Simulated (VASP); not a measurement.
## Energy of LiGaO2 along an even scaling of the cell

System: LiGaO2 (4 atoms in the cell).
Method: Kohn-Sham DFT of a periodic cell, PBE, VASP PAW PBE potentials, recommended, no spin polarisation (VASP 6.6.1).

The 7 runs differ only in the geometry, by an even scaling of the cell at fixed fractional positions. The structure derives from a Materials Project entry.

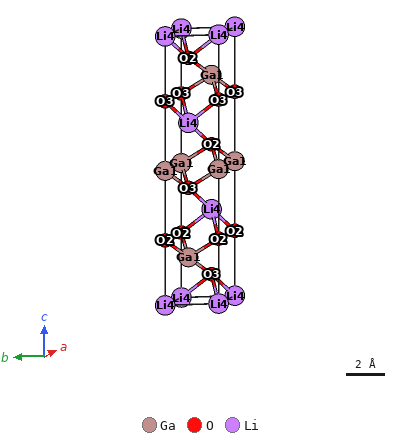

Figure 1. The structure of run 4 (ball-and-stick view of the cell 3 times as large as that of the calculation, set on its symmetry axes, seen at an oblique angle; atoms are numbered from 1 in the order of the input).

## INCAR of run 4
```
SYSTEM = LiGaO2
PREC = Accurate
ENCUT = 520
EDIFF = 1E-7
ISMEAR = -1
SIGMA = 0.05
LREAL = .False.
LASPH = .True.
NELM = 60
ALGO = Normal
ISIF = 2
LWAVE = .False.
LCHARG = .False.
GGA = PE
NBANDS = 22
```

## KPOINTS of run 4
```
regular mesh
0
Gamma
  10 10 10
  0 0 0
```

## POSCAR of run 4
```
LiGaO2
1.0
    1.4752080339      0.8517117555      4.8847005791
   -1.4752080339      0.8517117555      4.8847005791
    0.0000000000     -1.7034235110      4.8847005791
Ga O Li
1 2 1
Direct
    0.5000000000      0.5000000000      0.5000000000
    0.2414770000      0.2414770000      0.2414770000
    0.7585230000      0.7585230000      0.7585230000
    0.0000000000      0.0000000000      0.0000000000
```

Command:
```bash
cat potpaw_PBE.64/Ga_d/POTCAR potpaw_PBE.64/O/POTCAR potpaw_PBE.64/Li_sv/POTCAR > POTCAR
mpirun -np 1 vasp_std > vasp.out
```

Lattice vectors (Å) and fractional positions of run 4:
```
   1.475208    0.851712    4.884701
  -1.475208    0.851712    4.884701
   0.000000   -1.703424    4.884701
Ga  0.500000  0.500000  0.500000
O   0.241477  0.241477  0.241477
O   0.758523  0.758523  0.758523
Li  0.000000  0.000000  0.000000
```

Run 5 has the same physical settings and fractional positions; its lattice vectors (Å) are:
```
   1.484978    0.857352    4.917051
  -1.484978    0.857352    4.917051
   0.000000   -1.714705    4.917051
```

## Results, with one run withheld

```tsv
run	volume per atom (Å³)	free energy per atom, from the lowest run given (meV)	pressure (GPa)	gap on the mesh (eV)
1	8.654	19.84	11.51	4.33
2	8.838	8.77	7.29	4.13
3	9.022	2.31	3.50	3.93
4	9.206	0.00	0.09	3.74
5	9.390	?	?	?
6	9.574	6.13	−5.70	3.40
7	9.758	13.86	−8.17	3.24
```

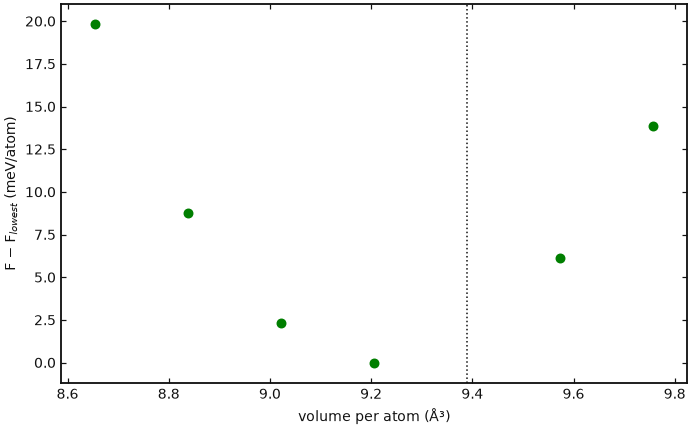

Figure 2. Free energy per atom of the runs given; the dotted line marks run 5.

What should run 5 give?

A cubic polynomial in V^(−2/3) (the Birch–Murnaghan form), fitted to the 6 runs given, misses them by under 0.01 meV per atom. With x = V^(−2/3) − 0.22839 Å⁻², it reads F = 0.19894 + 422.77 x + 2.0135e+05 x² + 1.8456e+05 x³ (meV per atom). At run 5 it gives 1.40 meV per atom, and the run itself gives 1.40. The slope of the fit gives a pressure −dF/dV of −2.72 GPa there, and the run prints −2.96 GPa. The two needn't agree exactly: the fit is approximate, and the printed stress carries an error of its own. The fit has its minimum at 9.226 Å³ per atom, where V d²F/dV² gives 160 GPa. Cell shape and fractional positions are held, so this is the stiffness under even scaling; the relaxed bulk modulus wasn't computed. The gap on the mesh goes, without turning, from 4.33 eV in run 1 to 3.24 eV in run 7; run 5 has 3.57 eV. These are gaps of this functional on this mesh, which can miss the band edges; they aren't the measured gap.

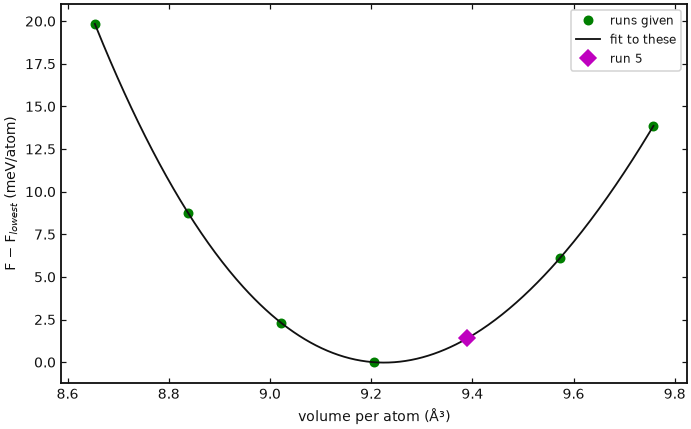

Figure 3. The fit and the withheld run.

## OSZICAR and lines of OUTCAR (run 5)
```
N       E                     dE             d eps       ncg     rms          rms(c)
DAV:   1     0.223847153502E+03    0.22385E+03   -0.13484E+04  5574   0.203E+03
DAV:   2    -0.933913605256E+00   -0.22478E+03   -0.20902E+03  5732   0.471E+02
DAV:   3    -0.246883852813E+02   -0.23754E+02   -0.23459E+02  6140   0.118E+02
DAV:   4    -0.254207426413E+02   -0.73236E+00   -0.72966E+00  6796   0.211E+01
DAV:   5    -0.254420064651E+02   -0.21264E-01   -0.21261E-01  5846   0.324E+00    0.963E+00
DAV:   6    -0.225880053111E+02    0.28540E+01   -0.10493E+01  7500   0.464E+01    0.293E+00
DAV:   7    -0.225797737419E+02    0.82316E-02   -0.59229E-01  5512   0.652E+00    0.186E+00
DAV:   8    -0.225656557180E+02    0.14118E-01   -0.13968E-01  6176   0.332E+00    0.627E-01
DAV:   9    -0.225581807490E+02    0.74750E-02   -0.20018E-02  6786   0.135E+00    0.107E-01
DAV:  10    -0.225584579231E+02   -0.27717E-03   -0.31008E-03  6300   0.372E-01    0.988E-02
DAV:  11    -0.225584546497E+02    0.32734E-05   -0.37906E-04  5458   0.155E-01    0.187E-02
DAV:  12    -0.225584656765E+02   -0.11027E-04   -0.26068E-05  5894   0.416E-02    0.310E-03
DAV:  13    -0.225584662895E+02   -0.61297E-06   -0.23074E-06  5952   0.172E-02    0.313E-03
DAV:  14    -0.225584661194E+02    0.17008E-06   -0.44532E-07  5370   0.488E-03    0.305E-04
DAV:  15    -0.225584661266E+02   -0.72127E-08   -0.23465E-08  2918   0.155E-03
   1 F= -.22558466E+02 E0= -.22558466E+02  d E =-.203329E-11
[... from OUTCAR:]
  free energy    TOTEN  =       -22.55846613 eV
  energy without entropy =      -22.55846613  energy(sigma->0) =      -22.55846613
 E-fermi :   4.4231     XC(G=0): -11.2596     alpha+bet :-13.8090
  free  energy   TOTEN  =       -22.5584661266 eV
  energy  without entropy=      -22.5584661266  energy(sigma->0) =      -22.55846613
```

Wall time of the runs with 4 atoms in the input: PBE equation of state (6 runs), 2.1 to 2.4 min each; PBE single point, 2.4 min. They ran on one MPI rank of Intel Xeon Platinum 8559C (Emerald Rapids). Each time covers all that its run computed. The hosts were shared with other jobs.
